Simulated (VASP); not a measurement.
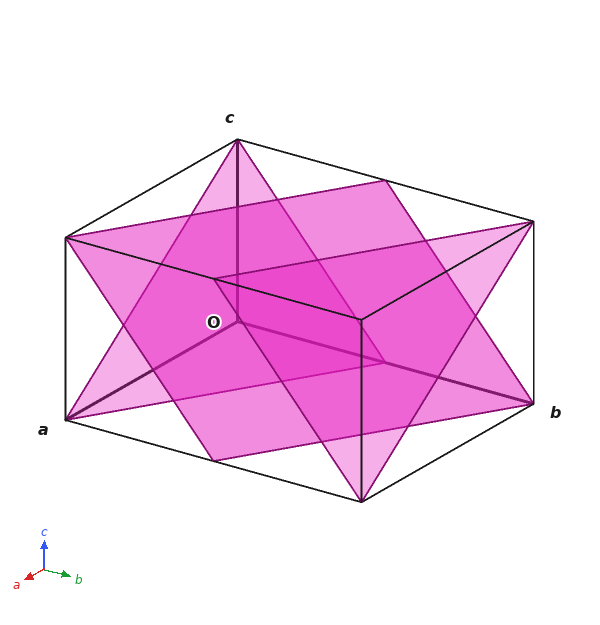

Every member of one family of equally spaced planes, hx + ky + lz = a whole number, that cuts the unit cell is shaded (one member passes through the origin O, touching the cell only at an edge or corner). Crystal: RuN₂, a cell listed in the Materials Project, as set up for an electronic-structure calculation. The drawing is computed from the coordinates (standard cell, symmetry found to 0.002 Å).

a = 4.113 Å, b = 4.931 Å, c = 2.717 Å, α = 90.00°, β = 90.00°, γ = 90.00°.

What are the Miller indices?

Answer. (1 2 1); the opposite sign names the same planes. The member next to the origin meets the axes a at 1, b at 1/2, c at 1.

What is the spacing?

Answer. d = 1.669 Å.

The space group is Pnnm, No. 58. How many reflections hkl are equivalent to this one (itself included), and does it occur?

Answer. 8 reflections are equivalent in the Laue class mmm. The space group allows the reflection.

The PBE single point behind this (6 atoms in its input) needed 2.5 min of wall time on one MPI rank of Intel Xeon Platinum 8259CL (Skylake/Cascade Lake). The command was `mpirun -np 1 vasp_std > vasp.out`. The host was shared with other jobs.
